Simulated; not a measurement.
Run report: MnAl, single-point calculation

System: MnAl (P4/mmm, 2 atoms in the cell).
Method: DFT PBE, scalar-relativistic, plane waves, PAW, spin-polarised.

The structure derives from a Materials Project entry. Figures and captions count atoms from 1; the log counts them from 0 in places.

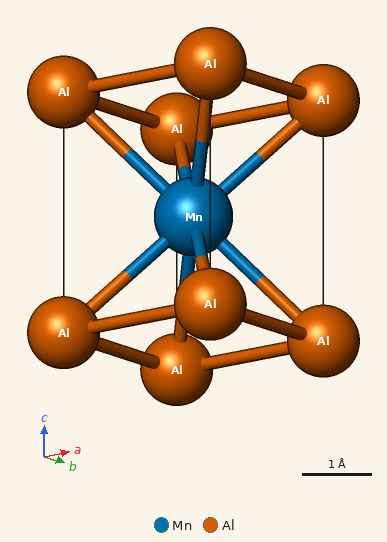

Fig. 1: The structure as given in the input (ball-and-stick view of the cell of the calculation, seen at an oblique angle).

Input
```yaml
crystal:
  lattice:
    - [2.7137062549, 0.0, 0.0]
    - [0.0, 2.7137062549, 0.0]
    - [0.0, 0.0, 3.64199868]
  atoms:
    - { symbol: Mn, position: [0.5, 0.5, 0.5], spin: 2.66 }
    - { symbol: Al, position: [0.0, 0.0, 0.0] }
basis:
  ecutwfc: 420
kpoints:
  mp_grid: { grid: [18, 18, 14] }
hamiltonian:
  xc: pbe
scf:
  occupations: { method: gaussian, width: 0.15 }
output:
  forces: true
  stress: true
  eigenvalues: true
  populations: true
  write_density: true
  write_potential: true
  elf: true
  volumetric_format: npy
magnetization:
  spin_polarized: true
```

Machine: 1 thread of an Arm (aarch64) CPU, shared host.

Launched with:
```bash
dft run input.yaml --threads 1 --pin off --max-ram 1228MiB --backend cpu --events-out ev --progress --plain --runs-dir out
```

What the program printed
```
Engine: dft, aarch64-unknown-linux-gnu
Pseudopotentials: kind: paw
Pseudopotential: Mn, paw, valence charge 15, recommended cutoff 420 eV (normal), Mn.paw
Pseudopotential: Al, paw, valence charge 3, recommended cutoff 420 eV (normal), Al.paw
Functional definition: PBE
  parameter kappa = 0.804
  parameter beta = 0.06672455060314922
  exchange = pbe_x(kappa = kappa, mu = beta*pi^2/3)
  correlation = pbe_c(beta = beta)
Crystal: 2 atoms, lattice volume = 26.820 Å³
Basis set: ecut = 420 eV, 537 PW (Γ), exchange–correlation on 40×40×50 points (8 copies of the dense FFT grid, shifted against one another)
Bands: 15, of which v1, the nominal top of the filled ones, is band 9 counted from 1 (8 counted from 0)
Symmetry: 16 space group operations
Space group: P4/mmm (ITA 123), of the structure as read, at distance tolerance 3.0e-5 Å
Magnetic group: BNS 123.339 (UNI 999), of the structure as read, at distance tolerance 3.0e-5 Å
k-points: 440 of 4536
Non-local potential: Mn, projectors of the file, l = 0: 3, l = 1: 2, l = 2: 3, l = 3: 1
Non-local potential: Al, projectors of the file, l = 0: 2, l = 1: 2, l = 2: 1
PAW form: soft (Blöchl's): semilocal exchange-correlation on the pseudo side does not see the compensation charge
PAW one-centre angular grid: Mn, 590 points (default); XC on 64 Gauss nodes
PAW one-centre angular grid: Al, 110 points (default); XC on 64 Gauss nodes
Initial density: superposition of atomic densities (chi_scale 0.1, normalization cell)
Starting moments: Σ|m| = 2.66 μB on 1 of 2 sites
Initial wavefunctions: pseudopotential atomic-orbital guess
Functional: x = pbe(κ = 0.804, μ = 0.2195149727645171), c = pbe(β = 0.06672455060314922)
SCF iter   1: F=—  HF=-4436.733938 eV  |F-HF|=—  |Δ(HF+E_count)|=         —  Δρ=5.14e-2 (↑5.14e-2 ↓3.05e-2)  dr2=1.17e0  dr2_m=1.12e-1  M=2.312 μB ∫|m|=2.453 μB  β_m=0.30  ethr=3.10e-3  ⟨swp⟩=4.0  Hψ=58894  notcnv=0
Mixer restart at iter 1: flushing history
preconditioner: auto → none  [metal: Δε(μ)=0.002 eV  Ē_g=8.281 eV  σ=0.150 eV  W_gap=0.01  n_scr=6 (ndim 8)  ℏωp=22.7 eV  f_vac=0.000  D(μ)=1.29/eV (n_scr^D=14)  sad-step TF]
SCF iter   2: F=—  HF=-4436.195459 eV  |F-HF|=—  |Δ(HF+E_count)|=   5.38e-1  Δρ=1.89e-2 (↑1.69e-2 ↓1.89e-2)  dr2=1.60e-1  dr2_m=4.89e-2  M=2.467 μB ∫|m|=2.650 μB  β_m=0.32  ethr=3.10e-3  ⟨swp⟩=2.7  Hψ=27198  notcnv=0  defer=1069
SCF iter   3: F=—  HF=-4436.405269 eV  |F-HF|=—  |Δ(HF+E_count)|=   2.10e-1  Δρ=1.59e-2 (↑1.59e-2 ↓1.19e-2)  dr2=9.33e-2  dr2_m=2.97e-2  M=2.471 μB ∫|m|=2.673 μB  β_m=0.65  ethr=8.89e-4  ⟨swp⟩=2.0  Hψ=17224  notcnv=0  defer=1076
SCF iter   4: F=—  HF=-4436.805276 eV  |F-HF|=—  |Δ(HF+E_count)|=   4.00e-1  Δρ=5.04e-3 (↑5.04e-3 ↓4.42e-3)  dr2=2.27e-2  dr2_m=1.18e-3  M=2.420 μB ∫|m|=2.653 μB  β_m=0.83  ethr=5.19e-4  ⟨swp⟩=2.7  Hψ=23789  notcnv=0  defer=1075
SCF iter   5: F=—  HF=-4436.844220 eV  |F-HF|=—  |Δ(HF+E_count)|=         —  Δρ=1.24e-3 (↑1.24e-3 ↓7.02e-4)  dr2=1.66e-3  dr2_m=8.58e-5  M=2.392 μB ∫|m|=2.631 μB  β_m=0.83  ethr=1.26e-4  ⟨swp⟩=2.3  Hψ=26502  notcnv=0  defer=1035
Mixer restart at iter 5: flushing history
SCF iter   6: F=—  HF=-4436.844302 eV  |F-HF|=—  |Δ(HF+E_count)|=   8.12e-5  Δρ=2.38e-3 (↑2.38e-3 ↓1.56e-3)  dr2=4.69e-3  dr2_m=4.93e-5  M=2.394 μB ∫|m|=2.636 μB  β_m=0.83  ethr=9.20e-6  ⟨swp⟩=2.1  Hψ=19363  notcnv=0  defer=1032
SCF iter   7: F=—  HF=-4436.844009 eV  |F-HF|=—  |Δ(HF+E_count)|=   2.92e-4  Δρ=1.67e-3 (↑1.67e-3 ↓3.99e-4)  dr2=8.09e-4  dr2_m=1.09e-4  M=2.388 μB ∫|m|=2.627 μB  β_m=0.60  ethr=9.20e-6  ⟨swp⟩=2.0  Hψ=22299  notcnv=0  defer=1035
SCF iter   8: F=—  HF=-4436.843768 eV  |F-HF|=—  |Δ(HF+E_count)|=   2.41e-4  Δρ=4.13e-4 (↑4.13e-4 ↓9.27e-5)  dr2=2.14e-5  dr2_m=1.40e-5  M=2.390 μB ∫|m|=2.629 μB  β_m=0.80  ethr=4.49e-6  ⟨swp⟩=2.1  Hψ=16514  notcnv=0  defer=1035
SCF iter   9: F=—  HF=-4436.843768 eV  |F-HF|=—  |Δ(HF+E_count)|=   1.80e-7  Δρ=4.31e-5 (↑4.31e-5 ↓5.55e-6)  dr2=3.56e-7  dr2_m=1.27e-7  M=2.390 μB ∫|m|=2.629 μB  β_m=0.90  ethr=1.19e-7  ⟨swp⟩=1.7  Hψ=15354  notcnv=0  defer=1035
SCF iter  10: F=—  HF=-4436.843768 eV  |F-HF|=—  |Δ(HF+E_count)|=   1.15e-7  Δρ=1.21e-6 (↑1.21e-6 ↓7.25e-7)  dr2=9.78e-10  dr2_m=7.72e-11  M=2.390 μB ∫|m|=2.629 μB  β_m=0.91  ethr=1.98e-9  ⟨swp⟩=2.5  Hψ=19466  notcnv=0  defer=1035
SCF iter  11: F=-4436.843768 eV  HF=-4436.843768 eV  |F-HF|=6.63e-10  |Δ(HF+E_count)|=  7.99e-10  Δρ=1.08e-6 (↑1.08e-6 ↓6.39e-7)  dr2=7.09e-10  dr2_m=1.43e-11  M=2.390 μB ∫|m|=2.629 μB  ethr=5.43e-12  ⟨swp⟩=7.7  Hψ=68420  notcnv=0
SCF 1 converged in 11 iterations: F = -4436.843768 eV  dr2 = 7.09e-10
  greatest PAW one-centre occupation: 1.001 electrons in one spin orbital (limit 2), on the Mn atom at site 0 (counted from 0), in its partial waves of l = 1
```

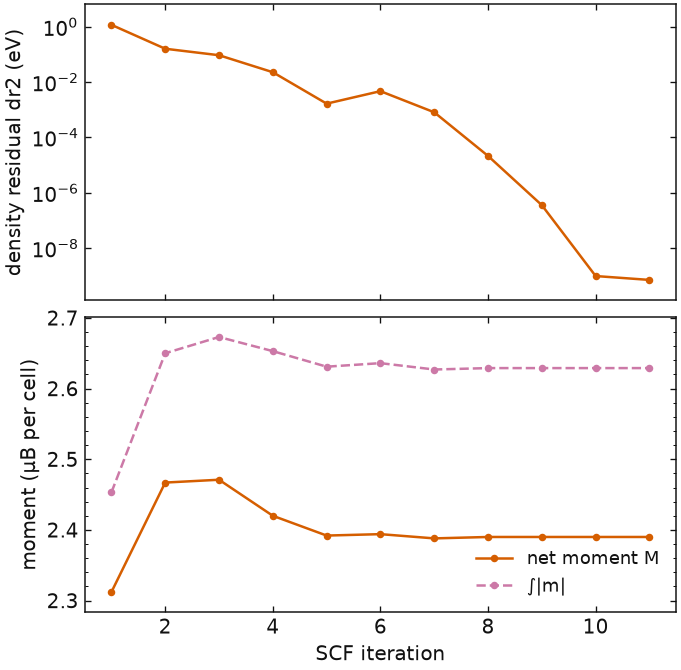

Fig. 2: Convergence of the self-consistent field: density residual dr2 and magnetic moment against the SCF iteration. The residual comes down, with one marked jump up, by a factor of about 3, at step 6. The net moment goes from 2.3 to 2.4 μB per cell.

```
SCF converged after 11 iterations
Magnetization: 2.3896 μB (10.1948 up, 7.8052 down)
Absolute magnetization: 2.6295 μB (∫|ρ↑−ρ↓|, with the PAW one-centre terms)
Spin contamination: 0.0707 ħ² per cell (⟨S²⟩ above its minimum at these occupations)
Per-site moments (μB) at R_I (Å): [(2.410085398671182, 1.0912273639674686), (-0.07651378415511716, 1.0912273639674686)]
Free energy (F): -4436.843768 eV
Harris-Foulkes:  -4436.843768 eV  (|F-HF|=6.63e-10)
Internal energy: -4436.831406 eV  (E = F + TS)
E sigma→0 (E₀):  -4436.837587 eV
Entropy (-TS):   -0.012361 eV (-6.181 meV/atom)
Fermi energy:    12.796845 eV
--- Per-component energies (eV) ---
  E_band       = -240.546272
  E_kinetic    = 330.910692
  E_local      = -2370.509180  (includes V_loc(G=0)·N_el)
  E_nonlocal   = 253.091328
  E_hartree    = 1013.309114
  E_xc         = -154.513088
  E_vxc        = -175.908302  (∫ρ·V_xc dr)
  E_paw        = -1768.907884  (= ΣΔE_a)
  E_vpaw       = -304.750729  (= ΣTr[D̂ρ^β])
  E_aug_tail   = -0.000010  (compensation charges beyond the density's cutoff)
  E_ewald      = -1740.212377
  E_smearing   = -0.012361  (= −TS)
  E_closure    = 0.000000  (closes the sum)
  Σ components = -4436.843768   (vs F -4436.843768, Δ=0.00e0)
--- Forces (eV/Å), atoms counted from 1 ---
  atom   1  Mn     0.00000000     0.00000000     0.00000000
  atom   2  Al    -0.00000000    -0.00000000     0.00000000
  max |Σ_I F_I| component: 6.93e-29 eV/Å
--- Stress (GPa, compression-positive) ---
        0.292331       0.000000       0.000000
        0.000000       0.292331       0.000000
        0.000000       0.000000      -3.478325
  P = ⅓ Tr σ = -0.9646 GPa (-9.646 kbar)
--- Band table (eV; the first three rows and the last of 880) ---
  k-point 0 ↑: bands = ["-67.2307", "-36.1221", "-35.8336", "-35.8336", "2.5743", "9.4235", "10.1771", "11.8552", "11.8552", "12.2955", "12.9262", "18.1567", "21.5173", "21.5173", "22.1005"]
  k-point 1 ↑: bands = ["-67.2307", "-36.1224", "-35.8336", "-35.8336", "2.6334", "9.3503", "10.1845", "11.8435", "11.8435", "12.2962", "12.6965", "18.5334", "21.5940", "21.5940", "22.0608"]
  k-point 2 ↑: bands = ["-67.2306", "-36.1234", "-35.8336", "-35.8336", "2.8094", "9.1062", "10.2056", "11.8111", "11.8111", "12.2097", "12.2979", "19.4791", "21.8196", "21.8196", "21.9501"]
  k-point 439 ↓: bands = ["-64.5885", "-33.4690", "-33.4690", "-33.4586", "10.2402", "10.2402", "10.3772", "14.3754", "15.2208", "15.2886", "15.8394", "16.3110", "16.3110", "17.8279", "17.8279"]
--- Löwdin populations: 2 sites ---
  site symbol       q [e]    m [muB]
     0     Mn     14.5106     2.5581
     1     Al      3.3561    -0.1791
  spilling = 0.007404 (of n_electrons = 18.000000)
```

File populations.tsv
```
# site	symbol	l	j	q_up	q_dn
# orbitals = lowdin
# n_electrons = 18.000000
# spilling = 0.007404
0	Mn	0_3S	-	0.997670	0.997890
0	Mn	0_4S	-	0.257178	0.237179
0	Mn	1_3P	-	2.996020	2.995618
0	Mn	2_3D	-	4.283500	1.745579
1	Al	0_3S	-	0.438432	0.486979
1	Al	1_3P	-	1.150073	1.280601
```

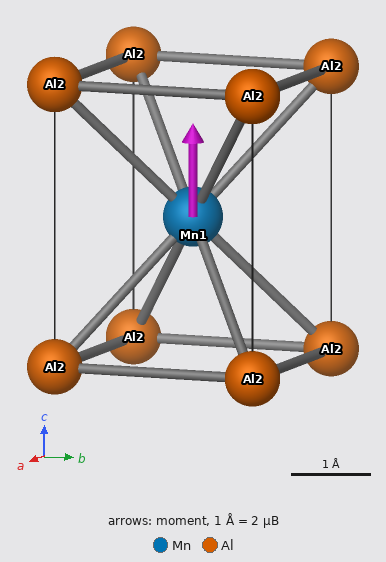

Fig. 3: Magnetic moments of the sites as pink arrows (ball-and-stick view of the cell of the calculation, seen slightly off an axis; atoms are numbered from 1 in the order of the input); small moments hardly show. The run is collinear, so the axis drawn is arbitrary. Site moments: Mn1 (2.41 μB); Al2 (−0.08 μB). They are counted near the atoms and needn't add up to the moment of the cell.

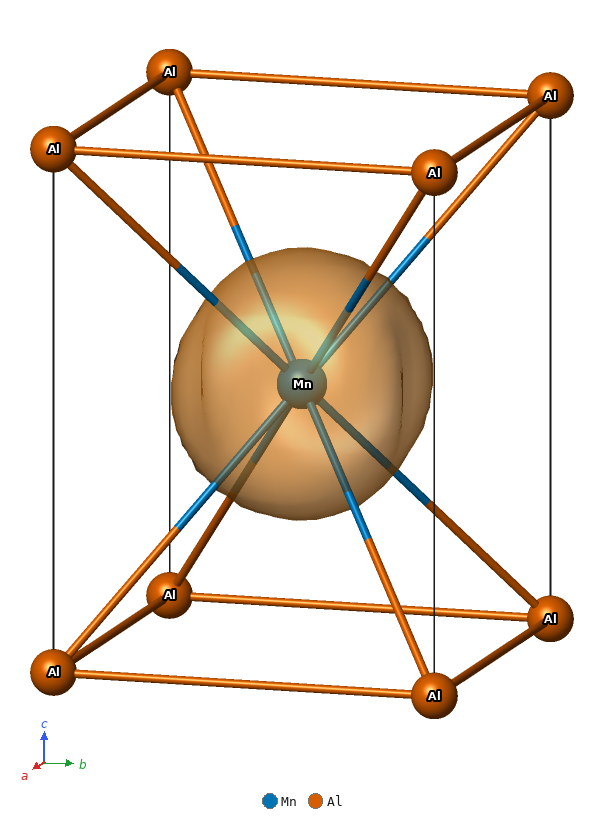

Fig. 4: Isosurface of the magnetisation density (up minus down) at +0.15 e/Å³ (orange), seen slightly off an axis. Sticks mark near contacts. The outline is the cell set on symmetry axes. The cell of the calculation (2 atoms) carries 2.4 μB net. The fields are those of the smooth PAW valence density.

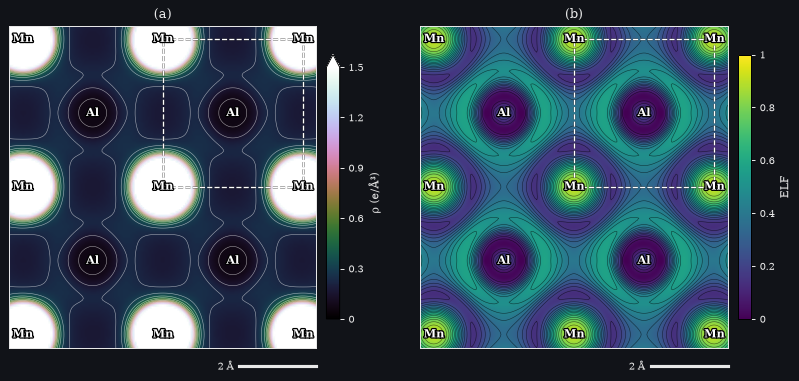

Fig. 5: (a) valence charge density (pseudo); (b) electron localisation function on the (11̄0) plane of the conventional cell. The section cuts through Mn and Al sites. Away from the nuclei the density in this plane falls to 0.17 e/Å³ at its lowest. The strong features right at Mn lie inside the PAW spheres (semicore, d or f shells) and say nothing about bonding.

Results in brief

- outcome: converged
- space group (tolerance 0.01 Å): P4/mmm (123)
- electrons treated: 18
- free energy: −4436.8438 eV
- Fermi energy: 12.797 eV
- gap on the k-point mesh: none (metallic)
- net moment of the cell: 2.39 μB
- integrated absolute moment: 2.63 μB
- pressure: −0.96 GPa
- largest force (length of the vector): under 0.001 eV/Å
- wall time: 59 s
- peak memory: 0.59 GiB
